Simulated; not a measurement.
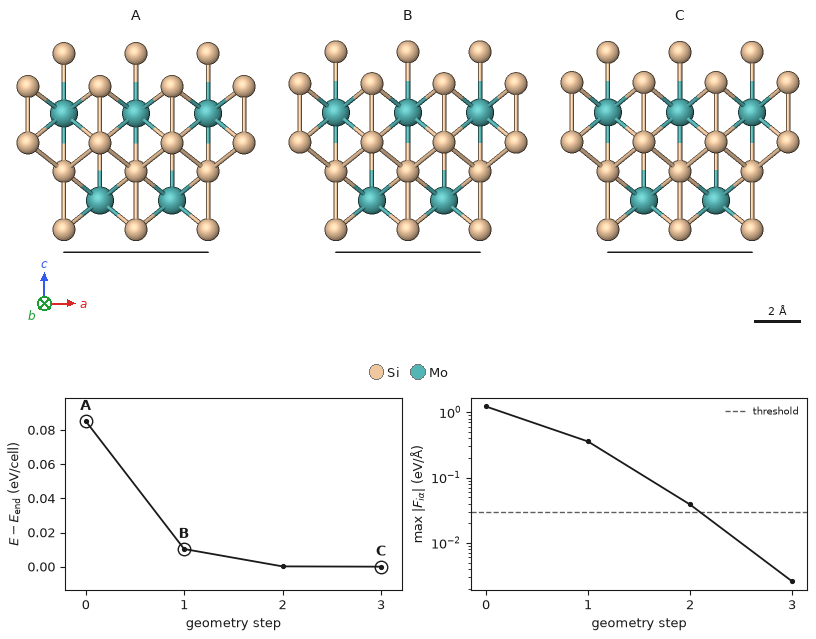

Frames of a constrained relaxation of a slab of composition Si₅Mo₂ (cut from the I4/mmm phase), marked on the history of the run. The picture is a ball-and-stick view of the 2 × 2 repeat of the cell, outlined in the plane, without the vacuum, seen along the b axis.

Case: Si put over a Mo atom of a lower plane. The slab is the (0 0 1) face of Si2Mo with Si on it. 3 atoms are held fixed.

All numbers below come from DFT PBEsol, scalar-relativistic, plane waves, PAW. Set-up: plane-wave cutoff 420 eV; k-point mesh 9 × 9 × 1; occupations gaussian; smearing width 0.1 eV; no spin polarisation; dipole correction; atoms relaxed in a fixed cell; force threshold 0.03 eV/Å; at most 70 steps.

Question: Describe the path.

Answer: The energy falls by 85.3 meV per cell of the calculation in 3 geometry steps. Largest force component left free by the constraints: 1.2 eV/Å at the start, 0.0026 eV/Å at the end. The atom that moves furthest is a Si atom (0.18 Å along the normal (+c)). Largest moves by element: Si 0.18 Å, Mo 0.05 Å. The lattice vectors keep their values. Some distances before and after: Si–Si 2.500 → 2.632 Å, Mo–Si 2.553 → 2.614 Å, Mo–Si 2.548 → 2.592 Å, Si–Si 2.583 → 2.604 Å. Bond angles that change, for instance: Mo–Si–Mo 124.2° → 119.3°, Si–Si–Mo 62.1° → 59.7°, Mo–Si–Mo 77.3° → 75.2°. Cost: 25 s on 1 thread of Intel(R) Xeon(R) Platinum 8559C (Emerald Rapids), with other jobs on the host, peak memory 0.54 GiB. From step 0 to 1: a Si atom moves most (0.13 Å), energy −74.9 meV per cell of the calculation. From step 1 to 3: a Si atom moves most (0.05 Å), energy −10.3 meV per cell of the calculation.

```json
{"step": "0", "E − E(0), meV/atom": "0.00", "largest force component, eV/Å": "1.2237"}
{"step": "1", "E − E(0), meV/atom": "-10.70", "largest force component, eV/Å": "0.3568"}
{"step": "2", "E − E(0), meV/atom": "-12.16", "largest force component, eV/Å": "0.0387"}
{"step": "3", "E − E(0), meV/atom": "-12.18", "largest force component, eV/Å": "0.0026"}
```

Limits of the set-up: the periodic images lie only 3.2 Å apart, so the values are limited by the cell's size.
